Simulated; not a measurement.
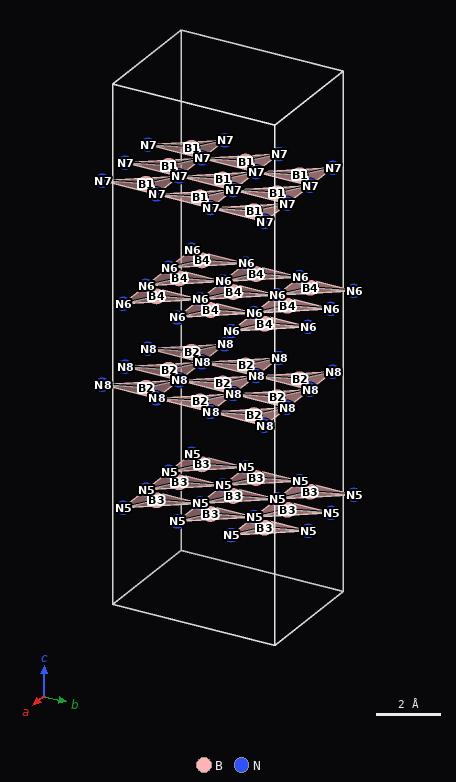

Fig. 1: The structure as given in the input (polyhedral view of the 3 × 3 repeat of the cell, with the vacuum cut short, seen slightly off an axis; polyhedra are completed across the faces of the cell; atoms are numbered from 1 in the order of the input). An atom can appear more than once, as a periodic image.

## BN: a failed or faulty run and its cure

System: BN (P-3m1, 8 atoms in the cell, total charge −6).
Method of the first run: DFT, PBE, dispersion d3bj, plane waves, PAW, no spin polarisation.

The structure derives from an entry of the Crystallography Open Database. Some settings of this run were made unusual or wrong on purpose. Text and figures count atoms from 1; the logs count them from 0 in places.

**Input file, the first run**
```yaml
crystal:
  lattice:
    - [-2.5039917043, 0.0, 0.0]
    - [-1.2519958521, -2.1685204268, 0.0]
    - [0.0, 0.0, 19.3224]
  atoms:
    - { symbol: B, position: [0.3333333333, 0.3333333333, 0.6032946218] }
    - { symbol: B, position: [0.3333333333, 0.3333333333, 0.2585548379] }
    - { symbol: B, position: [0.6666666667, 0.6666666667, 0.086184946] }
    - { symbol: B, position: [0.6666666667, 0.6666666667, 0.4309247298] }
    - { symbol: "N", position: [0.3333333333, 0.3333333333, 0.086184946] }
    - { symbol: "N", position: [0.3333333333, 0.3333333333, 0.4309247298] }
    - { symbol: "N", position: [0.6666666667, 0.6666666667, 0.6032946218] }
    - { symbol: "N", position: [0.6666666667, 0.6666666667, 0.2585548379] }
basis:
  ecutwfc: 420
kpoints:
  mp_grid: { grid: [10, 10, 2] }
hamiltonian:
  xc: pbe
  dispersion: d3bj
scf:
  occupations: { method: gaussian, width: 0.05 }
  max_iter: 75
output:
  forces: true
  eigenvalues: true
  stress: true
total_charge: -6
```

Command:
```bash
dft run input.yaml --threads 2 --pin off --max-ram 5120MiB --backend cpu --events-out ev --progress --plain --runs-dir out
```

Hardware: 2 threads of AMD EPYC (Zen 5), 32 GiB of memory available, shared host.

**Output, shortened to warnings, some set-up lines, iterations and results (the first run)**
```
Basis set: ecut = 420 eV, 2063 PW (Γ), exchange–correlation on 36×36×270 points (8 copies of the dense FFT grid, shifted against one another)
Symmetry: 12 space group operations
k-points: 28 of 200
Initial density: superposition of atomic densities (neutral atoms scaled as one to the charged cell's electrons: chi_scale 0, normalization atom), corrected by the library's trained network
[...]
SCF iter   1: F=—  HF=-5051.719936 eV  |F-HF|=—  |Δ(HF+E_count)|=         —  Δρ=1.04e0  dr2=4.55e4  ethr=1.77e-3  ⟨swp⟩=41.9  Hψ=19972  notcnv=0  defer=69
SCF iter   2: F=—  HF=-58746.141083 eV  |F-HF|=—  |Δ(HF+E_count)|=    5.37e4  Δρ=1.31e0  dr2=7.44e4  ethr=1.77e-3  ⟨swp⟩=46.0  Hψ=41746  notcnv=339  defer=216
SCF iter   3: F=—  HF=-22087.240705 eV  |F-HF|=—  |Δ(HF+E_count)|=    3.67e4  Δρ=8.59e-1  dr2=3.16e4  ethr=1.77e-3  ⟨swp⟩=45.9  Hψ=27090  notcnv=69  defer=212
SCF iter   4: F=—  HF=-10330.889413 eV  |F-HF|=—  |Δ(HF+E_count)|=    1.18e4  Δρ=1.48e0  dr2=1.69e4  ethr=1.77e-3  ⟨swp⟩=41.5  Hψ=34900  notcnv=1  defer=217
SCF iter   5: F=—  HF=-5836.328268 eV  |F-HF|=—  |Δ(HF+E_count)|=    4.49e3  Δρ=6.62e-1  dr2=5.59e3  ethr=1.77e-3  ⟨swp⟩=45.0  Hψ=27807  notcnv=10  defer=215
[... 31 lines ...]
SCF iter  37: F=—  HF=-2133.737140 eV  |F-HF|=—  |Δ(HF+E_count)|=   2.00e-5  Δρ=3.79e-5  dr2=5.25e-6  ethr=2.24e-7  ⟨swp⟩=2.0  Hψ=794  notcnv=0  defer=63
SCF iter  38: F=—  HF=-2133.737139 eV  |F-HF|=—  |Δ(HF+E_count)|=   2.88e-7  Δρ=1.11e-5  dr2=3.49e-7  ethr=1.38e-8  ⟨swp⟩=2.5  Hψ=936  notcnv=0  defer=63
SCF iter  39: F=—  HF=-2133.737139 eV  |F-HF|=—  |Δ(HF+E_count)|=   4.42e-8  Δρ=3.34e-6  dr2=1.67e-7  ethr=9.18e-10  ⟨swp⟩=2.4  Hψ=1061  notcnv=0  defer=62
SCF iter  40: F=-2133.737139 eV  HF=-2133.737139 eV  |F-HF|=3.05e-8  |Δ(HF+E_count)|=   6.34e-9  Δρ=1.43e-6  dr2=3.20e-8  ethr=2.63e-10  ⟨swp⟩=17.6  Hψ=6197  notcnv=0
SCF 1 converged in 40 iterations: F = -2133.737139 eV  dr2 = 3.20e-8
SCF converged after 40 iterations
Free energy (F): -2133.737139 eV
Harris-Foulkes:  -2133.737139 eV  (|F-HF|=3.05e-8)
Internal energy: -2133.733692 eV  (E = F + TS)
E sigma→0 (E₀):  -2133.735416 eV
Entropy (-TS):   -0.003447 eV (-0.431 meV/atom)
Fermi energy:    6.781583 eV
--- Per-component energies (eV) ---
  E_band       = -171.174086
  E_kinetic    = 826.520321
  E_local      = -7317.437708  (includes V_loc(G=0)·N_el)
  E_nonlocal   = 237.535399
  E_hartree    = 3351.810874
  E_xc         = -420.968043
  E_vxc        = -525.942333  (∫ρ·V_xc dr)
  E_paw        = -831.135125  (= ΣΔE_a)
  E_vpaw       = -95.456078  (= ΣTr[D̂ρ^β])
  E_aug_tail   = 0.000414  (compensation charges beyond the density's cutoff)
  E_ewald      = 2020.928858
  E_disp       = -0.988682  (pairwise vdW)
  E_smearing   = -0.003447  (= −TS)
  E_closure    = -0.000000  (closes the sum)
  E_deformation_potential = -56.144669  (in the stress; not in F)
  Σ components = -2133.737139   (vs F -2133.737139, Δ=0.00e0)
--- Forces (eV/Å), atoms counted from 1 ---
  atom   1  B      0.00000000    -0.00000000     0.30858180
  atom   2  B      0.00000000    -0.00000000     0.00696853
  atom   3  B      0.00000000     0.00000000    -0.30858180
  atom   4  B     -0.00000000     0.00000000    -0.00696853
  atom   5  N      0.00000000     0.00000000     0.47410865
  atom   6  N     -0.00000000    -0.00000000     0.09108416
  atom   7  N     -0.00000000    -0.00000000    -0.47410865
  atom   8  N      0.00000000    -0.00000000    -0.09108416
  max |Σ_I F_I| component: 1.85e-16 eV/Å
--- Stress (GPa, compression-positive) ---
       -7.543455      -0.000000      -0.000000
       -0.000000      -7.543455       0.000000
        0.000000       0.000000      -8.874900
  P = ⅓ Tr σ = -7.9873 GPa (-79.873 kbar)
```

Q: What went wrong, and how is the input to be mended?

A: This input holds a deliberate fault: a charge that the system can't hold (`total_charge`). The cell cannot bind or give up so many electrons; the background charge dominates. The program still converged, but the numbers can't be taken as results for the intended system. The cell is charged and computed with a neutralising background, so its energy and pressure depend on the cell and aren't those of a real crystal.

A run of the same system that converges differs from this input as follows (lines with − go, lines with + come):
```diff
-  max_iter: 75
-total_charge: -6
```

**Output, shortened to warnings, some set-up lines, iterations and results (the second run)**
```
Basis set: ecut = 420 eV, 2063 PW (Γ), exchange–correlation on 36×36×270 points (8 copies of the dense FFT grid, shifted against one another)
Symmetry: 12 space group operations
k-points: 28 of 200
Initial density: superposition of atomic densities (neutral atoms: chi_scale 0, normalization atom), corrected by the library's trained network
[...]
SCF iter   1: F=—  HF=-2170.626120 eV  |F-HF|=—  |Δ(HF+E_count)|=         —  Δρ=1.92e-3  dr2=3.74e-3  ethr=1.77e-3  ⟨swp⟩=7.0  Hψ=3763  notcnv=0  defer=2
SCF iter   2: F=—  HF=-2170.628413 eV  |F-HF|=—  |Δ(HF+E_count)|=   2.29e-3  Δρ=9.79e-4  dr2=1.21e-3  ethr=1.17e-5  ⟨swp⟩=2.3  Hψ=1385  notcnv=0  defer=55
SCF iter   3: F=—  HF=-2170.628476 eV  |F-HF|=—  |Δ(HF+E_count)|=   6.32e-5  Δρ=6.44e-4  dr2=1.00e-4  ethr=3.77e-6  ⟨swp⟩=2.0  Hψ=838  notcnv=0  defer=33
SCF iter   4: F=—  HF=-2170.628905 eV  |F-HF|=—  |Δ(HF+E_count)|=   4.28e-4  Δρ=1.41e-4  dr2=1.44e-5  ethr=3.13e-7  ⟨swp⟩=2.0  Hψ=1095  notcnv=0  defer=33
SCF iter   5: F=—  HF=-2170.628906 eV  |F-HF|=—  |Δ(HF+E_count)|=   1.21e-6  Δρ=2.84e-5  dr2=6.11e-7  ethr=4.51e-8  ⟨swp⟩=2.0  Hψ=1093  notcnv=0  defer=37
SCF iter   6: F=-2170.628907 eV  HF=-2170.628907 eV  |F-HF|=2.85e-7  |Δ(HF+E_count)|=   1.00e-6  Δρ=1.05e-5  dr2=5.86e-8  ethr=3.13e-10  ⟨swp⟩=12.0  Hψ=3706  notcnv=0
SCF iter   7: F=-2170.628907 eV  HF=-2170.628907 eV  |F-HF|=4.63e-9  |Δ(HF+E_count)|=   3.08e-7  Δρ=2.68e-6  dr2=1.51e-8  ethr=1.83e-10  ⟨swp⟩=9.4  Hψ=5370  notcnv=0
SCF 1 converged in 7 iterations: F = -2170.628907 eV  dr2 = 1.51e-8
SCF converged after 7 iterations
an eigenvalue changed by more than its tolerance at an iteration that met the thresholds in force, so the SCF went on 1 time: the last check found none over its tolerance
Free energy (F): -2170.628907 eV
Harris-Foulkes:  -2170.628907 eV  (|F-HF|=4.63e-9)
Internal energy: -2170.628907 eV  (E = F + TS)
E sigma→0 (E₀):  -2170.628907 eV
Fermi energy:    3.609356 eV
--- Per-component energies (eV) ---
  E_band       = -181.938083
  E_kinetic    = 733.616670
  E_local      = -7320.879486  (includes V_loc(G=0)·N_el)
  E_nonlocal   = 231.304782
  E_hartree    = 3361.465575
  E_xc         = -368.792450
  E_vxc        = -457.525258  (∫ρ·V_xc dr)
  E_paw        = -827.284578  (= ΣΔE_a)
  E_vpaw       = -91.384250  (= ΣTr[D̂ρ^β])
  E_aug_tail   = 0.000405  (compensation charges beyond the density's cutoff)
  E_ewald      = 2020.928858
  E_disp       = -0.988682  (pairwise vdW)
  E_smearing   = -0.000000  (= −TS)
  E_closure    = -0.000000  (closes the sum)
  Σ components = -2170.628907   (vs F -2170.628907, Δ=0.00e0)
--- Forces (eV/Å), atoms counted from 1 ---
  atom   1  B      0.00000000     0.00000000    -0.02237161
  atom   2  B      0.00000000    -0.00000000     0.00306662
  atom   3  B      0.00000000    -0.00000000     0.02237161
  atom   4  B      0.00000000     0.00000000    -0.00306662
  atom   5  N     -0.00000000    -0.00000000    -0.02425383
  atom   6  N      0.00000000    -0.00000000    -0.00189678
  atom   7  N      0.00000000     0.00000000     0.02425383
  atom   8  N     -0.00000000     0.00000000     0.00189678
  max |Σ_I F_I| component: 3.59e-16 eV/Å
--- Stress (GPa, compression-positive) ---
        0.922856       0.000000       0.000000
       -0.000000       0.922856       0.000000
       -0.000000       0.000000      -0.048808
  P = ⅓ Tr σ = 0.5990 GPa (5.990 kbar)
```

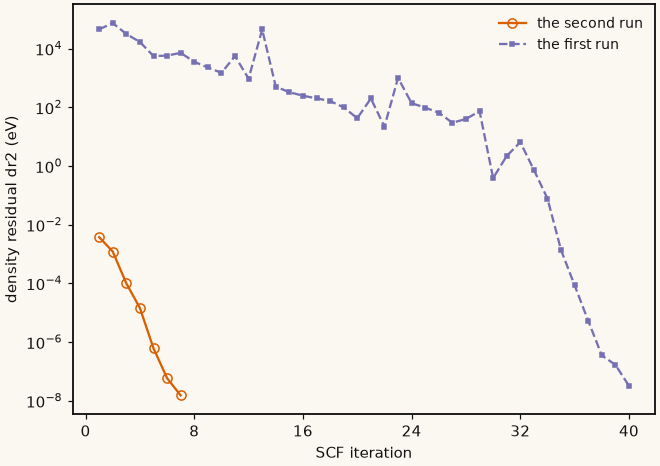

Fig. 2: Convergence of the two runs: density residual dr2 against the SCF iteration. The second run takes 7 iterations in all, and the first run takes 40.

**The two runs side by side**

| quantity | the first run | the second run |
| --- | --- | --- |
| outcome | converged | converged |
| free energy per atom (eV) | −266.7171 | −271.3286 |
| energy per atom, smearing taken to zero (eV) | −266.7169 | −271.3286 |
| gap on the mesh (eV) | 0.00 | 4.34 |
| pressure (GPa) | −7.99 | 0.60 |
| largest force (eV/Å) | 0.474 | 0.024 |
| SCF iterations | 40 | 7 |
| irreducible k-points | 28 | 28 |
| plane waves at Γ | 2063 | 2063 |
| wall time (shared host) | 13 s | 1.2 s |

The total energies belong to different systems, so their difference says nothing on which is more stable or more accurate. A gap of 4.34 eV opens on the mesh, where the first run has none. The pressure goes from −7.99 to 0.60 GPa. The largest force goes from 0.474 to 0.024 eV/Å. A charged cell is computed with a uniform neutralising background, so its energy and pressure depend on the cell and aren't those of a real crystal. The SCF takes 7 iterations against 40.
